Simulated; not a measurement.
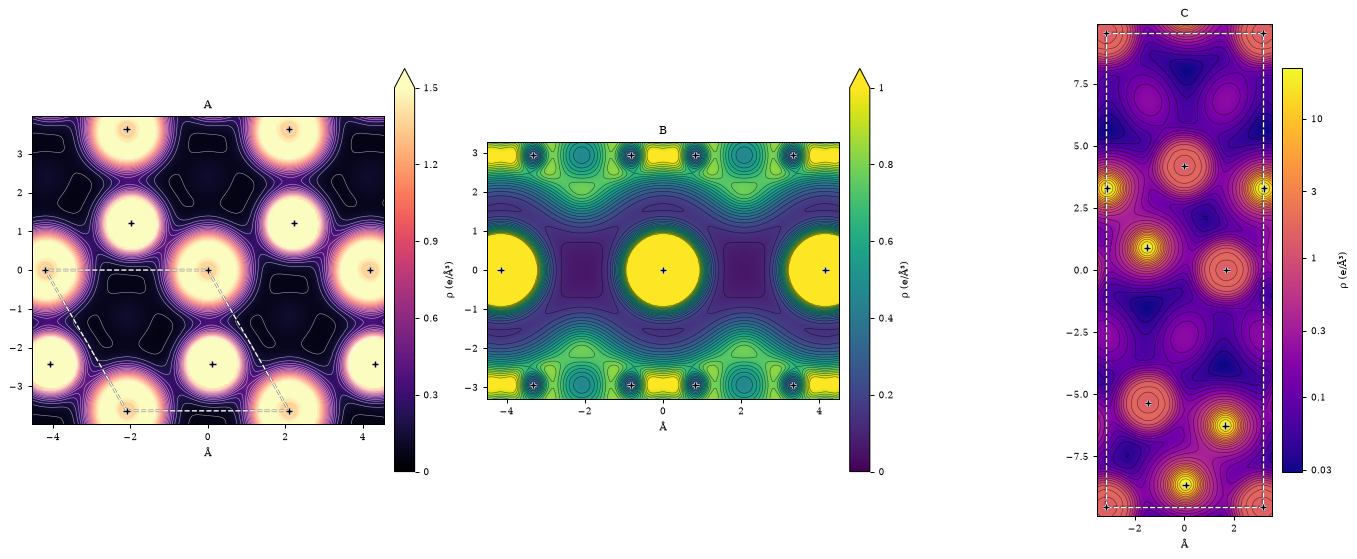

The valence electron density of 3 systems, each on a plane through atoms (crosses mark nuclei in the plane).

Theory: DFT PBE, scalar-relativistic, plane waves, PAW.

System 1: LaSb2, the (100) plane of the conventional cell. Space group Cmce; a cell that goes back to a database of computed crystals (as listed there, or changed since), not necessarily the ambient phase; started from the LaSb2 prototype, which need not be the ambient phase; changed on purpose from its base cell (volume × 1.040).

```
La Sb
1.0
     6.43321    0.00000    0.00000
     0.00000    6.31150    0.00000
     0.00000    0.00000   19.08825
La Sb
8 16
Direct
  0.00000 0.36618 0.89015
  0.50000 0.86618 0.89015
  0.00000 0.63382 0.10985
  0.50000 0.13382 0.10985
  0.00000 0.13382 0.39015
  0.50000 0.63382 0.39015
  0.00000 0.86618 0.60985
  0.50000 0.36618 0.60985
  0.00000 0.37269 0.56234
  0.50000 0.87269 0.56234
  0.00000 0.62731 0.43766
  0.50000 0.12731 0.43766
  0.00000 0.12731 0.06234
  0.50000 0.62731 0.06234
  0.00000 0.87269 0.93766
  0.50000 0.37269 0.93766
  0.25000 0.63220 0.75000
  0.75000 0.13220 0.75000
  0.25000 0.36780 0.25000
  0.75000 0.86780 0.25000
  0.25000 0.86780 0.25000
  0.75000 0.36780 0.25000
  0.25000 0.13220 0.75000
  0.75000 0.63220 0.75000
```

System 2: LaF3, the (010) plane of the conventional cell. Space group Pm; started from the LaF3 prototype; changed on purpose from its base cell (atom 3 (F) moved 0.12 A along x); not relaxed (largest force 0.8 eV/Å).

System 3: LaB6, the (110) plane of the conventional cell. Space group Pm-3m; started from the CaB6 prototype; computed without spin polarisation.

Which map belongs to which system?

Panel A is system 2, LaF3: the plane holds La and F. La–F (2.32 Å): ρ at the midpoint is about 0.5 e/Å³, with its minimum of 0.44 e/Å³ about 1.3 Å from La. Panel B is system 3, LaB6: the plane holds La and B. B–B (1.66 Å): the density is about 1 e/Å³ at the midpoint. Panel C is system 1, LaSb2: the plane holds La and Sb. Sb–Sb (2.87 Å): the density is about 0.34 e/Å³ at the midpoint.

Wall-clock times: PBE single point (2 runs, 7 to 8 atoms), 3.8 to 15 s each; PBE fixed-volume relaxation (12 atoms), 42 s. They ran on 4 threads of various AMD EPYC, Arm Neoverse and Intel Xeon processors. Launch command: `dft run input.yaml --threads 4 --pin off --max-ram 8192MiB --backend cpu --events-out ev --progress --plain --runs-dir out`. Each time covers all that its run computed. The hosts were shared, and the program was a development build.
